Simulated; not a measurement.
The equilibrium volume of InAs, sorted by core time

**What was measured.** The equilibrium volume of InAs (F-43m) is reported as 27.8 Å³/atom at 298.15 K (a printed reference work). The runs below try to reproduce it.

It takes space group F-43m (No. 216, cubic). Conventional cell: a = 6.036 Å, b = 6.036 Å, c = 6.036 Å, α = 90.00°, β = 90.00°, γ = 90.00°. Around In (site symmetry -43m) lie 4 As at 2.61 Å. As (site symmetry -43m) has 4 In at 2.61 Å as nearest neighbours.

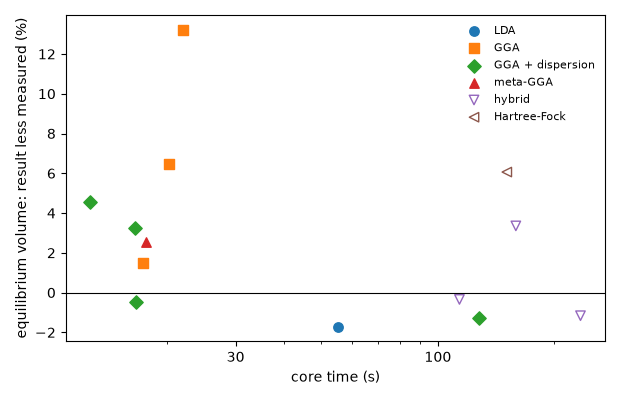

Miss against cost for the timed runs; open symbols mark coarse meshes.

```csv
rung,level,program and potentials,cutoff (eV),k mesh,smearing,task,core time,chip,equilibrium volume (Å³/atom),miss,notes
GGA + dispersion,BLYP+D4,"unnamed code, built-in PAW",420,8 × 8 × 8,fermi-dirac 0.05,relaxation of cell and atoms,13 s,Arm Neoverse V1,29.07,+4.6 %,"potentials made for PBE, which the program adapts in part"
GGA + dispersion,BLYP+D3(BJ),"unnamed code, built-in PAW",420,8 × 8 × 8,fermi-dirac 0.05,relaxation of cell and atoms,17 s,Intel Xeon,28.70,+3.2 %,"potentials made for PBE, which the program adapts in part"
GGA + dispersion,PBEsol+D4,"unnamed code, built-in PAW",420,8 × 8 × 8,fermi-dirac 0.05,relaxation of cell and atoms,17 s,Intel Xeon,27.67,-0.5 %,"potentials made for PBE, which the program adapts in part"
GGA,PBEsol,"unnamed code, built-in PAW",420,8 × 8 × 8,fermi-dirac 0.05,relaxation of cell and atoms,17 s,Intel Xeon,28.21,+1.5 %,"potentials made for PBE, which the program adapts in part"
meta-GGA,r2SCAN,"unnamed code, built-in PAW",500,8 × 8 × 8,fermi-dirac 0.05,equation of state,18 s,AMD EPYC 9R45 Zen 5,28.50,+2.5 %,"potentials made for PBE, which the program adapts in part"
GGA,PBE,"unnamed code, built-in PAW",420,8 × 8 × 8,fermi-dirac 0.05,relaxation of cell and atoms,20 s,Intel Xeon,29.60,+6.5 %,-
GGA,BLYP,"unnamed code, built-in PAW",420,8 × 8 × 8,fermi-dirac 0.05,relaxation of cell and atoms,22 s,Intel Xeon,31.47,+13.2 %,"potentials made for PBE, which the program adapts in part"
LDA,LDA,"unnamed code, PseudoDojo LDA",1088,8 × 8 × 8,fermi-dirac 0.05,equation of state,55 s,Arm Neoverse V1,27.32,-1.7 %,-
hybrid,HSEsol,"unnamed code, built-in PAW",420,4 × 4 × 4,fermi-dirac 0.05,relaxation of cell and atoms,1.9 min,Intel Xeon,27.70,-0.4 %,"coarse mesh; potentials made for PBE, which the program adapts in part"
GGA + dispersion,PBEsol+D3(BJ)+ATM,"unnamed code, PseudoDojo PBEsol stringent",1415,8 × 8 × 8,gaussian 0.01,equation of state,2.1 min,Arm Neoverse V1,27.45,-1.3 %,-
Hartree-Fock,HF,"unnamed code, built-in PAW",420,4 × 4 × 4,fermi-dirac 0.05,relaxation of cell and atoms,2.5 min,Intel Xeon,29.49,+6.1 %,"coarse mesh; potentials made for PBE, which the program adapts in part"
hybrid,HSE03,"unnamed code, built-in PAW",420,4 × 4 × 4,fermi-dirac 0.05,relaxation of cell and atoms,2.7 min,Intel Xeon,28.73,+3.3 %,"coarse mesh; potentials made for PBE, which the program adapts in part"
hybrid,r2SCAN50,"unnamed code, built-in PAW",500,4 × 4 × 4,fermi-dirac 0.05,equation of state,3.9 min,Arm Neoverse V2,27.48,-1.2 %,"coarse mesh; potentials made for PBE, which the program adapts in part"
```

Times are single runs on shared hosts and different chips, so they are rough; meshes, cutoffs and the tasks' sizes weigh on the time. All rows: no spin polarisation. Smearing widths are in eV. For a metal such meshes aren't converged. Meshes differ between rows, which moves values too. Meshes are those of the run's cell of 2 atoms unless a note names another. Relaxations stop with up to 0.15 GPa left, so their last digit isn't settled. Misses use the values as printed. Runs on faulty files, with rough fits or with known faults for this quantity aren't shown. No row holds spin-orbit coupling.

By rung: LDA 27.32; GGA + dispersion 27.45 to 29.07; GGA 28.21 to 31.47; meta-GGA 28.50; hybrid on coarse meshes 27.48 to 28.73; Hartree-Fock on coarse meshes 29.49 (Å³/atom). Measured: 27.8 Å³/atom at 298.15 K (a printed reference work). Closest, coarse meshes and atomic bases left aside, is PBEsol+D4 (-0.5 %), and PBE misses by +6.5 % on plain settings. The runs are for a static lattice, while measurements hold temperature and zero-point motion.
